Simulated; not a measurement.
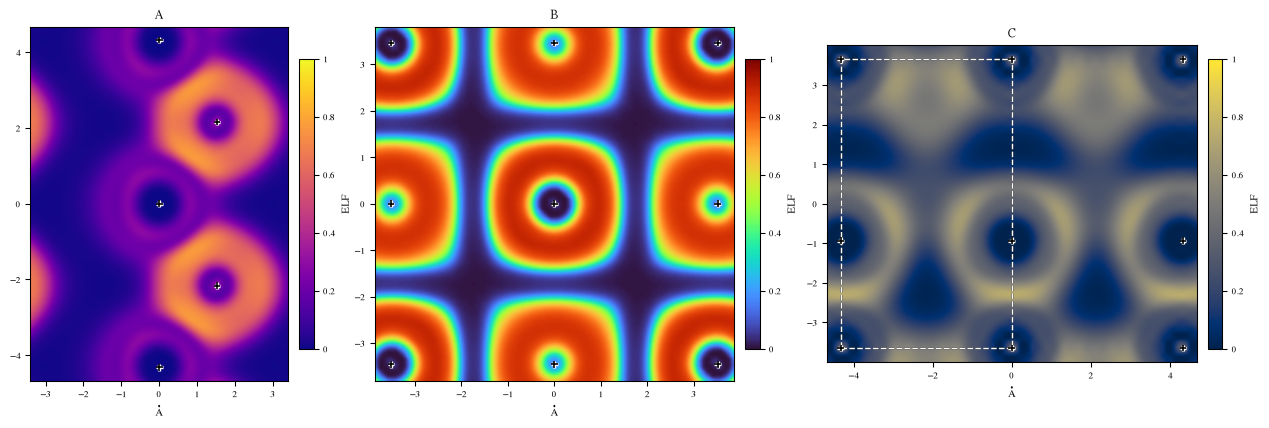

The ELF of 3 systems, each on a plane through atoms (crosses mark nuclei in the plane).

Method: DFT, r2SCAN, plane waves, PAW.

System 1: CsCl, the (11̄0) plane of the conventional cell. Space group I4/mmm; started from the rocksalt prototype, which need not be the ambient phase; changed on purpose from its base cell (epitaxial xy strain -1.3%).

```xyz
4
Lattice="3.4554 -3.4554 0.0000 3.4554 3.4554 0.0000 0.0000 0.0000 7.0315" Properties=species:S:1:pos:R:3 pbc="T T T"
Cs    0.0000    0.0000    0.0000
Cs    3.4554    0.0000    3.5157
Cl    3.4554    0.0000    0.0000
Cl    0.0000    0.0000    3.5157
```

System 2: GaSb, the (010) plane of the conventional cell. Space group P6₃mc; started from the wurtzite prototype, which need not be the ambient phase; changed on purpose from its base cell (uniaxial z strain +2.5%).

```
Ga Sb
1.0
     4.32364    0.00000    0.00000
    -2.16182    3.74438    0.00000
     0.00000    0.00000    7.29796
Ga Sb
2 2
Cartesian
  0.0000 2.4963 0.0135
  2.1618 1.2481 3.6625
  0.0000 2.4963 2.7232
  2.1618 1.2481 6.3722
```

System 3: InAs, the (110) plane of the conventional cell. Space group F-43m; started from the measured structure prototype, which need not be the ambient phase.

```cif
data_structure
_symmetry_space_group_name_H-M 'P 1'
_symmetry_Int_Tables_number 1
_cell_length_a 6.1092
_cell_length_b 6.1092
_cell_length_c 6.1092
_cell_angle_alpha 90.000
_cell_angle_beta 90.000
_cell_angle_gamma 90.000
_cell_volume 228.01
loop_
_atom_site_label
_atom_site_type_symbol
_atom_site_fract_x
_atom_site_fract_y
_atom_site_fract_z
_atom_site_occupancy
In1 In 0.50000 0.50000 0.00000 1
In2 In 0.00000 0.50000 0.50000 1
In3 In 0.00000 0.00000 0.00000 1
In4 In 0.50000 0.00000 0.50000 1
As1 As 0.25000 0.75000 0.25000 1
As2 As 0.75000 0.75000 0.75000 1
As3 As 0.75000 0.25000 0.25000 1
As4 As 0.25000 0.25000 0.75000 1
```

Question: Match each panel to its system.

Answer: Panel A is system 3, InAs: the plane holds In and As. In–As (2.65 Å): the ELF peaks at about 0.75 between the atoms; localised, covalent bonding. Panel B is system 1, CsCl: the plane holds Cs and Cl. Cs–Cl (3.46 Å): the ELF is about 0.05 at the midpoint; an ionic contact with no shared pair. Panel C is system 2, GaSb: the plane holds Ga and Sb. Ga–Sb (2.71 Å): the ELF peaks at about 0.75 between the atoms.

Wall-clock times: r2SCAN single point (2 runs, 2 to 4 atoms), 2.1 to 17 s each on 2 to 4 threads; r2SCAN relaxation (2 atoms), 21 s on 2 threads. The processor wasn't recorded. Launch command of the longest: `dft run input.yaml --threads 2 --pin off --max-ram 2211MiB --backend cpu --events-out ev --progress --plain --runs-dir out`. This isn't a like-for-like benchmark. The program was a development build.
